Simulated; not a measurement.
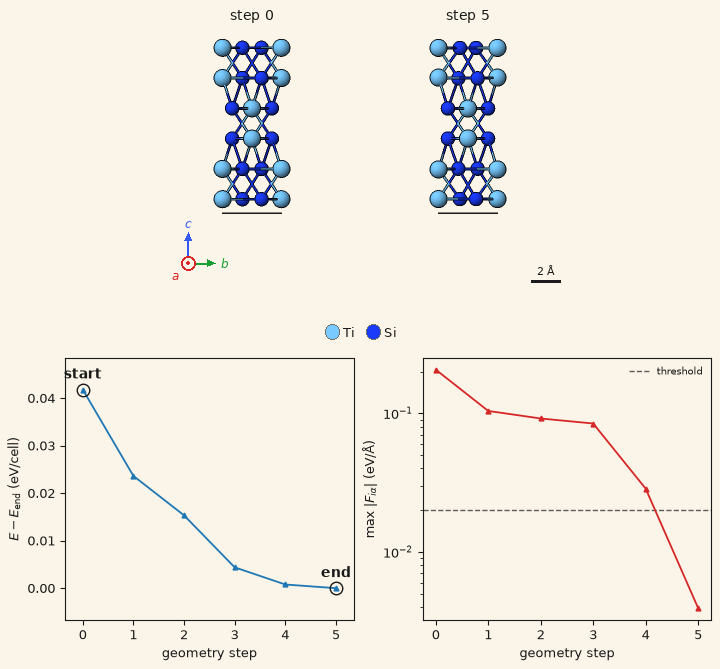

First and last geometry of a relaxation of a slab of composition TiSi2 (cut from the Fddd phase), with the history of the run. Style: ball-and-stick. Shown: the 2 × 1 repeat of the cell, outlined in the plane, without the vacuum, along the a axis.

Case: (0 0 1) slab, atoms relaxed. The slab is the (0 0 1) face of TiSi2.

Computed with DFT r2SCAN, scalar-relativistic, plane waves, PAW.

The input:
```yaml
crystal:
  lattice:
    - [4.759736263, 0.0, 0.0]
    - [-2.3588725772, 4.1341032229, 0.0]
    - [0.0, 0.0, 25.6452772379]
  atoms:
    - { symbol: Ti, position: [0.5, 0.0, 0.2924515079] }
    - { symbol: Si, position: [0.1626699719, 0.3373300281, 0.2924515079] }
    - { symbol: Si, position: [0.8373300281, 0.6626699719, 0.2924515079] }
    - { symbol: Ti, position: [0.0, 0.0, 0.3754709048] }
    - { symbol: Si, position: [0.3373300281, 0.6626699719, 0.3754709048] }
    - { symbol: Si, position: [0.6626699719, 0.3373300281, 0.3754709048] }
    - { symbol: Ti, position: [0.0, 0.5, 0.4584903016] }
    - { symbol: Si, position: [0.6626699719, 0.8373300281, 0.4584903016] }
    - { symbol: Si, position: [0.3373300281, 0.1626699719, 0.4584903016] }
    - { symbol: Ti, position: [0.5, 0.5, 0.5415096984] }
    - { symbol: Si, position: [0.8373300281, 0.1626699719, 0.5415096984] }
    - { symbol: Si, position: [0.1626699719, 0.8373300281, 0.5415096984] }
    - { symbol: Ti, position: [0.5, 0.0, 0.6245290952] }
    - { symbol: Si, position: [0.1626699719, 0.3373300281, 0.6245290952] }
    - { symbol: Si, position: [0.8373300281, 0.6626699719, 0.6245290952] }
    - { symbol: Ti, position: [0.0, 0.0, 0.7075484921] }
    - { symbol: Si, position: [0.3373300281, 0.6626699719, 0.7075484921] }
    - { symbol: Si, position: [0.6626699719, 0.3373300281, 0.7075484921] }
basis:
  ecutwfc: 500
kpoints:
  mp_grid: { grid: [8, 8, 1] }
hamiltonian:
  xc: r2scan
scf:
  occupations: { method: gaussian, width: 0.1 }
output:
  forces: true
  eigenvalues: true
  write_density: true
  write_potential: true
  elf: true
  volumetric_format: npy
relax:
  adjacent_minimum: "off"
  f_tol: 0.02
  max_steps: 60
efield:
  axis: 3
  dipole_correction: true
  ramp_width: 0.04
```

Launched with:
```bash
dft run input.yaml --threads 2 --pin off --max-ram 5120MiB --backend cpu --events-out ev --progress --plain --runs-dir out
```

Question: Did the run converge, and what did it change?

Answer: It converged. The energy falls by 41.8 meV per cell of the calculation in 5 geometry steps. The largest force component goes from 0.21 to 0.0039 eV/Å. The largest moves relative to the structure's centre, 0.10 Å, are those of Si2, Si3, Si17 and Si18. Si2 goes at 83° to the normal (+c side). By element the largest moves are Si 0.10 Å, Ti 0.03 Å. The cell stays as it was. Some distances before and after: Ti16–Si17 2.740 → 2.637 Å, Si17–Si18 2.678 → 2.583 Å, Si17–Si18 (another image) 2.789 → 2.695 Å, Ti16–Si17 (another image) 2.740 → 2.794 Å. Bond angles that change, for instance: Ti1–Si2–Si3 180.0° → 174.2°, Ti1–Si2–Si3 60.7° → 64.7°, Ti1–Si2–Ti1 119.3° → 115.7°.

Timing: the r2SCAN relaxation behind this (18 atoms in its input) took 20 min on 2 threads of Arm Neoverse V2, with a peak memory of 2.8 GiB. The host was shared, so the time is rough. The program was a development build.
